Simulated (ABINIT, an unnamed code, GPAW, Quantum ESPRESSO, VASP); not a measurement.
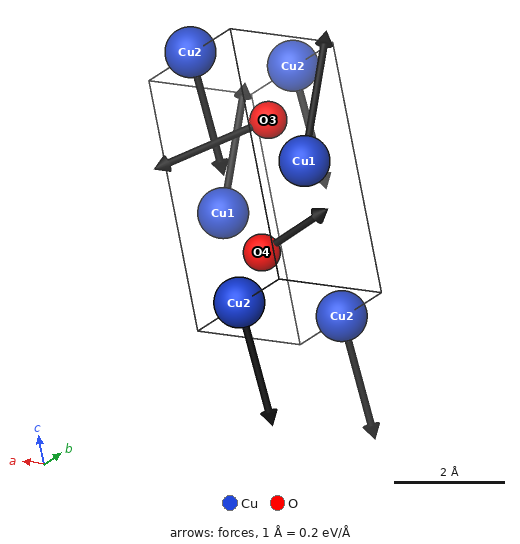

CuO (4 atoms) with its atoms moved off their places at random, by some hundredths of an ångström. The arrows are the forces from the unnamed code (unnamed-code PAW soft_1). The parent cell is a structure as deposited in the Crystallography Open Database.

```
Cu O
1.0
     2.34185   -1.71130    0.00000
     2.34185    1.71130    0.00000
    -0.85003    0.00000    5.05787
Cu O
2 2
Direct
  0.50631 0.99109 0.50005
  0.99695 0.51187 0.00777
  0.41258 0.58217 0.75430
  0.57936 0.40935 0.25162
```

The same cell was run in five programs or potential sets. Alike in all runs: functional PBE; k mesh 10 × 10 × 5 on the run's cell of 4 atoms; occupations fermi-dirac, width 0.05 eV; no spin polarisation; no spin-orbit coupling. The table gives the size of the force on each atom, with the net force on the cell removed.

```tsv
program	force on Cu1 (eV/Å)	force on Cu2 (eV/Å)	force on O3 (eV/Å)	force on O4 (eV/Å)
unnamed code (unnamed-code PAW soft_1)	0.424	0.391	0.407	0.266
Quantum ESPRESSO (SSSP 1.3 efficiency)	0.429	0.395	0.403	0.260
GPAW (PAW data 1.2.1)	0.452	0.409	0.350	0.200
ABINIT (JTH PAW PBE v2.0)	0.430	0.392	0.405	0.260
VASP (PBE potentials, release 64 Cu, O)	?	?	?	?
```

Question: What does VASP (PBE potentials, release 64 Cu, O) give?

Answer: 0.434 eV/Å on Cu1, 0.397 eV/Å on Cu2, 0.378 eV/Å on O3 and 0.233 eV/Å on O4. The medians of the other rows are 0.429, 0.393, 0.404, 0.260 eV/Å.

Question: How well do the programs agree?

Answer: The force on Cu1, the largest, spans 0.424 to 0.452 eV/Å. Against the median force vectors, the rows deviate by 0.006 eV/Å rms as a rule, and GPAW (PAW data 1.2.1) most, by 0.055 eV/Å. With one functional throughout, the spread comes from potentials, basis sets and numerical settings. Deviations count direction as well as size. That of GPAW (PAW data 1.2.1) is beyond the usual scatter and wasn't traced; a different electronic state or unconverged settings could lie behind it.

Caveat: the run has no spin polarisation, which matters if the crystal is magnetic.

How long it took:

- unnamed code: 18 s of wall time on 1 thread of an Intel Xeon at 2.3 GHz, started by `dft run input.yaml --threads 1 --pin off --max-ram 3584MiB --backend cpu --events-out ev --progress --plain --runs-dir out`.
- Quantum ESPRESSO: on 2 cores (one MPI rank each) of an Arm Neoverse V1, started by `OMP_NUM_THREADS=1 mpirun -n 2 pw.x -nk 2 -in pw.in > pw.out`.
- GPAW: on 1 thread of an Arm Neoverse V2, started by `OMP_NUM_THREADS=1 python run.py`.
- ABINIT: on 1 thread of an Arm Neoverse V2, started by `abinit run.abi > log 2>&1`.
- VASP: on 1 core of an Intel Xeon 6975P-C (Granite Rapids), started by `mpirun -np 1 vasp_std > vasp.out`.

Each run was timed once on a host shared with other jobs, which can slow it. A run may also have computed things that aren't shown. The unnamed code was a development build. The version of Quantum ESPRESSO was 7.5.
